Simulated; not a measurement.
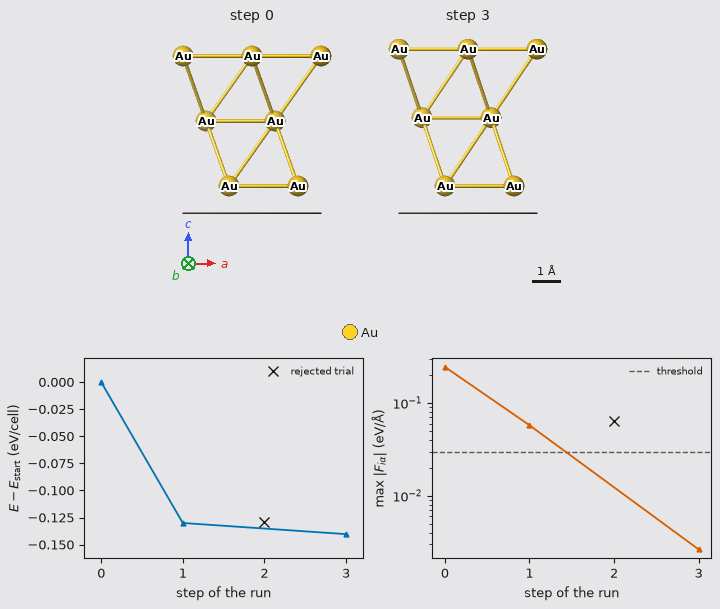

First and last geometry of a constrained relaxation of a slab of composition Au (cut from the Fm-3m phase), with the history of the run. Style: ball-and-stick. Shown: the cell of the calculation, outlined in the plane, without the vacuum, along the b axis.

Case: clean slab, lower planes held. The slab is the (1 1 1) face of Au. 4 atoms are held fixed.

The calculation used an electronic-structure code, DFT PBE+D3(BJ), scalar-relativistic, plane waves, PAW.

The input:
```yaml
crystal:
  lattice:
    - [5.8027911564, 0.0, 0.0]
    - [-2.9013955782, 5.0253645543, 0.0]
    - [0.0, 0.0, 20.7379591391]
  atoms:
    - { symbol: Au, position: [0.3333333333, 0.1666666667, 0.3857660219] }
    - { symbol: Au, position: [0.3333333333, 0.6666666667, 0.3857660219] }
    - { symbol: Au, position: [0.8333333333, 0.1666666667, 0.3857660219] }
    - { symbol: Au, position: [0.8333333333, 0.6666666667, 0.3857660219] }
    - { symbol: Au, position: [0.6666666667, 0.3333333333, 0.5] }
    - { symbol: Au, position: [0.6666666667, 0.8333333333, 0.5] }
    - { symbol: Au, position: [0.1666666667, 0.3333333333, 0.5] }
    - { symbol: Au, position: [0.1666666667, 0.8333333333, 0.5] }
    - { symbol: Au, position: [0.0, 0.5, 0.6142339781] }
    - { symbol: Au, position: [0.0, 0.0, 0.6142339781] }
    - { symbol: Au, position: [0.5, 0.5, 0.6142339781] }
    - { symbol: Au, position: [0.5, 0.0, 0.6142339781] }
basis:
  ecutwfc: 420
kpoints:
  mp_grid: { grid: [4, 4, 1] }
hamiltonian:
  xc: pbe
  dispersion: d3bj
scf:
  occupations: { method: gaussian, width: 0.1 }
output:
  forces: true
  eigenvalues: true
  write_density: true
  write_potential: true
  elf: true
  volumetric_format: npy
relax:
  adjacent_minimum: "off"
  f_tol: 0.03
  max_steps: 70
  constraints: [{ sites: [0, 1, 2, 3] }]
efield:
  axis: 3
  dipole_correction: true
  ramp_width: 0.04
```

Command:
```bash
dft run input.yaml --threads 4 --pin off --max-ram 10240MiB --backend cpu --events-out ev --progress --plain --runs-dir out
```

> Did the run converge, and what did it change?

It converged. The largest moves, 0.25 Å, are those of Au9, Au10, Au11 and Au12. Au9 goes along the normal (+c). The lattice vectors keep their values. Some distances before and after: Au1–Au5 2.901 → 3.004 Å. Over 2 accepted moves (3 points after the start) the energy falls by 0.140 eV per cell of the calculation. The largest force component goes from 0.25 to 0.0026 eV/Å. The line search rejected the trial step at point 2 of the run, counted from 0.

Run time: a run of the PBE+D3(BJ) relaxation behind this (12 atoms in its input) needed 48 s of wall time on 4 threads of Arm Neoverse V1, with a peak memory of 1.4 GiB. The host was shared, so the time is rough. The program was a development build.
